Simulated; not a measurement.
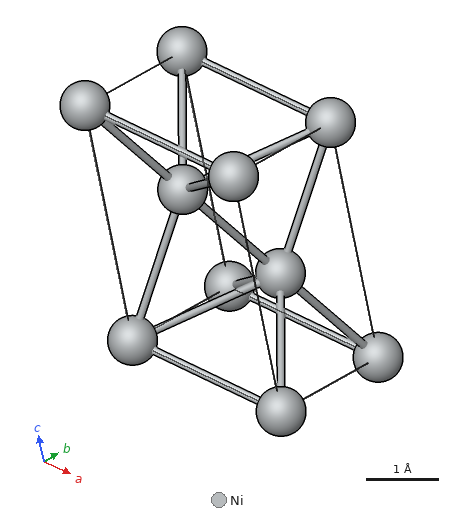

A ball-and-stick rendering, viewed slightly off an axis. The unit cell is outlined; an atom on or near a face, edge or corner is repeated at each equivalent position.

### How many atoms does the box hold, once sharing is allowed for?

3 (nickel), counting shared atoms by their share.

### Describe the bonded network.

The bonds build a three-dimensional framework.

### What pseudo-symmetry does the cell have?

Strictly the space group is R-3m (No. 166, within 0.01 Å). It is a distorted form of a face-centred cubic structure, space group Fm-3m (No. 225) within 0.25 Å: face-centred cubic (Cu type).

The initial geometry was a structure listed in the Materials Project. The cell was then strained or its atoms displaced on purpose. It was the input of a calculation with the program.

At this level of theory the cell isn't at rest (compressed, at 7 GPa), so its distances can differ from those at equilibrium, the more so the softer the solid.

The LDA single point behind this (3 atoms in its input) took 34 s of wall time on 4 threads of Arm Neoverse V1, with a peak memory of 0.85 GiB. The host was shared with other jobs. The program was a development build.
